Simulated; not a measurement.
System: AlN.

Input

```
crystal:
  lattice:
    - [0.0, 2.034518, 2.034518]
    - [2.11589872, 0.0, 2.034518]
    - [2.11589872, 2.034518, 0.0]
  atoms:
    - { symbol: Al, position: [0.5, 0.5, 0.5] }
    - { symbol: "N", position: [0.0, 0.0, 0.0] }
hamiltonian:
  xc: pbe
  pseudopotentials: { kind: paw }
kpoints:
  mp_grid: { grid: [11, 11, 11] }
scf:
  occupations: { method: fermi_dirac, width: 0.05 }
output:
  forces: true
  stress: true
  eigenvalues: true
  write_density: true
  write_potential: true
  elf: true
  volumetric_format: npy
```

Run with:

```sh
dft run input.yaml --threads 2 --pin off --max-ram 5632MiB --backend cpu --events-out ev --progress --plain --runs-dir out
```

Below, planes, directions and counts refer to the conventional cell (a = 2.88 Å, b = 2.88 Å, c = 4.23 Å, α = 90.00°, β = 90.00°, γ = 90.00°).

Space group I4/mmm; a cell that goes back to a database of computed crystals (as listed there, or changed since), not necessarily the ambient phase; computed pressure about −8 GPa in this cell.

All numbers below come from an electronic-structure code, Kohn-Sham DFT of a periodic cell, PBE, built-in PAW.

### Predict the valence pseudo-density and electron localisation function between the atoms.

Al–N (2.12 Å): the density is about 0.44 e/Å³ at the midpoint; the ELF peaks at about 0.85 in the valence shell of N, 0.7 Å from its nucleus, and is about 0.75 at the midpoint.

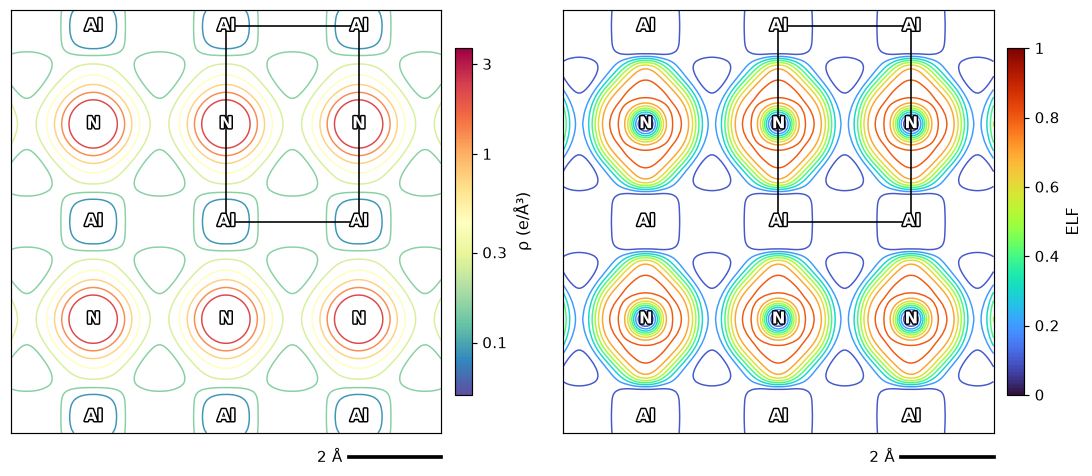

Computed valence pseudo-density and electron localisation function on the (100) plane of the conventional cell, in this order. 

The PBE single point behind this (2 atoms in its input) needed 0.74 s of wall time on 2 threads of Arm Neoverse V2, with a peak memory of 0.27 GiB. The host was shared, and the program was a development build.
